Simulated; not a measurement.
The structure in question:

```
CELL_PARAMETERS angstrom
3.93678 0.00000 0.02112
0.00000 3.93684 0.00000
0.02168 0.00000 4.04387
ATOMIC_POSITIONS crystal
Al 0.50000 0.50000 0.00000
Al 0.00000 0.00000 0.00000
Al 0.00000 0.50000 0.50000
Al 0.50000 0.00000 0.50000
```

### Work out the structure from the coordinates.

The element is aluminium. Strictly the space group is C2/m (No. 12, within 0.01 Å). It is a distorted form of a face-centred cubic structure, space group Fm-3m (No. 225) within 0.25 Å: face-centred cubic (Cu type). The cell holds four atoms. The coordination shell of Al holds twelve Al in a cuboctahedral arrangement at 2.78 to 2.84 Å. The bonds build a three-dimensional framework.

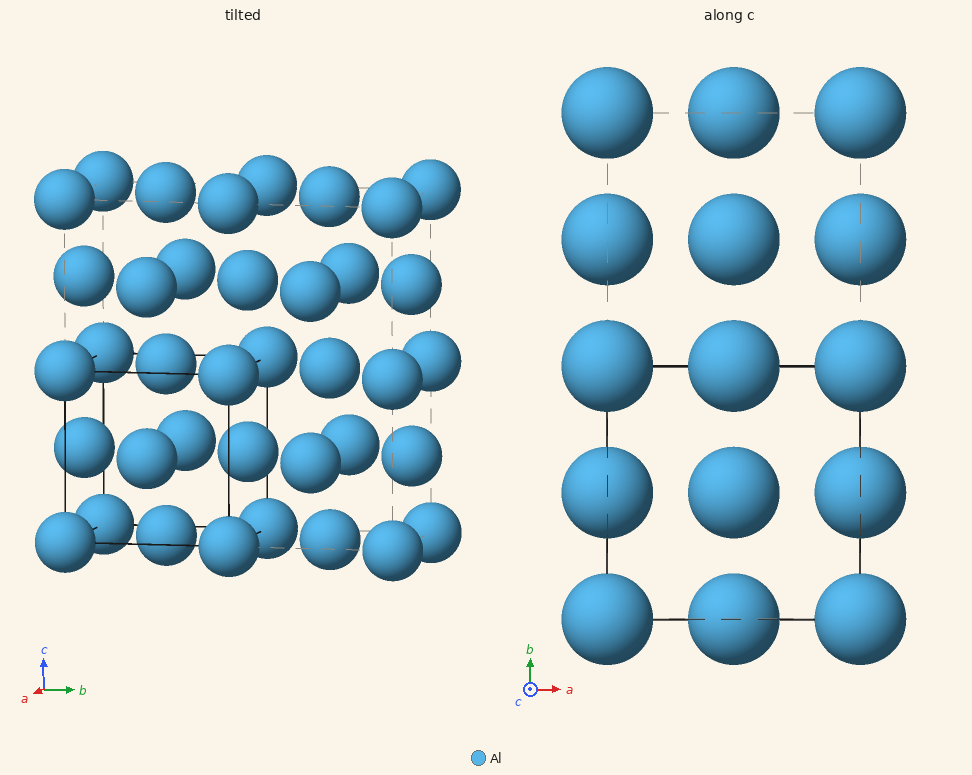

Drawn in the spheres-only manner and seen slightly off an axis and along the c axis. One drawn cell (a repeat of the simulation cell) is drawn solid; the view covers 1×2×2 cells. Colours: aluminium blue.

The initial geometry was a structure based on an entry of the Materials Project. The cell was then strained or its atoms displaced on purpose. It went into a calculation with the program.

Run time: the LDA single point behind this (2 atoms in its input) took 0.84 s on 4 threads of Intel Xeon 6975P-C (Granite Rapids), with a peak memory of 0.41 GiB. The command was `dft run input.yaml --threads 4 --pin off --max-ram 8192MiB --backend cpu --events-out ev --progress --plain --runs-dir out`. The host was shared, and the program was a development build.
